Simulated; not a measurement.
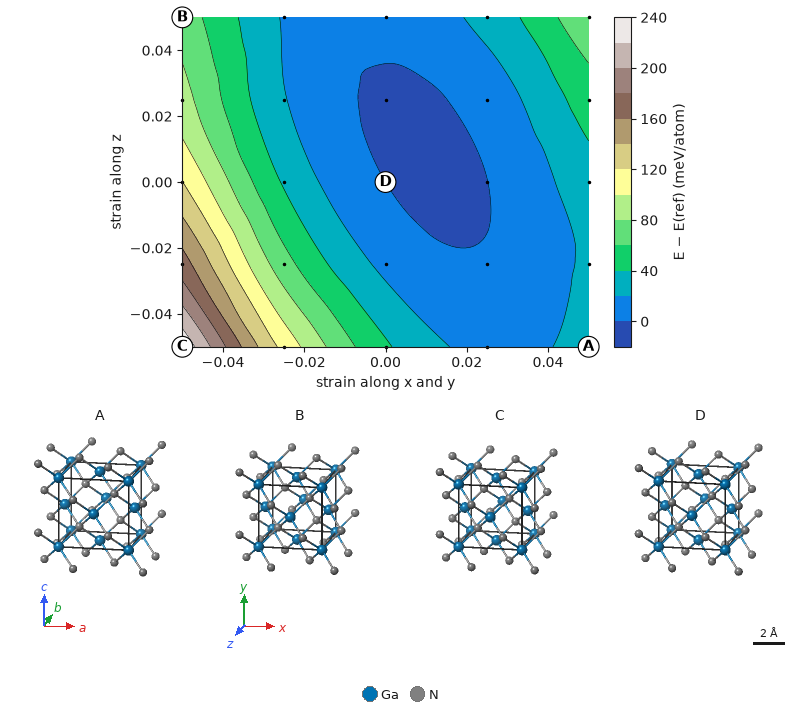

A scan of solid GaN (F-43m): the cell is strained equally along x and y and separately along z, with the atoms kept at their fractional coordinates. x, y and z are the Cartesian axes of the input. The map is interpolated between the computed points (dots). The lettered frames are marked on it. A ball-and-stick model of the conventional cell (4 times the calculation's cell), seen slightly off an axis. Lengths and directions refer to the drawn axes.

The calculation used an electronic-structure code, DFT PBE, scalar-relativistic, plane waves, PAW. (plane-wave cutoff 420 eV; k-point mesh 10 × 10 × 10; occupations gaussian; smearing width 0.05 eV; no spin polarisation). Energies (free energies at the smearing named) are counted from the cell as listed in its source, which wasn't relaxed.

### Describe the energy landscape.

In pairs of (strain along x and y; strain along z): the lowest computed point lies at (0.000, 0.025) (−3.0 meV/atom), the highest at (−0.050, −0.050) (235.5 meV/atom). The valley is tilted: raising the in-plane strain is made harder by raising the strain along z. Over the ranges scanned the energy rises more along the first axis, the in-plane strain. The pressure runs from −15.7 GPa at (0.050, 0.050) to 46.4 GPa at (−0.050, −0.050). The frames lie at A (0.050, −0.050): 24.0 meV/atom, B (−0.050, 0.050): 70.6 meV/atom, C (−0.050, −0.050): 235.5 meV/atom, D (0.000, 0.000): 0.0 meV/atom.

Run times: 25 of the runs behind this (PBE single point; inputs of 2 atoms) took 0.76 to 2 s of wall time each (median 1.4 s), on one thread of Intel Xeon 6975P-C (Granite Rapids). Launch command: `dft run input.yaml --threads 1 --pin off --max-ram 2560MiB --backend cpu --events-out ev --progress --plain --runs-dir out`. The hosts were shared, so the times are rough. The program was a development build.
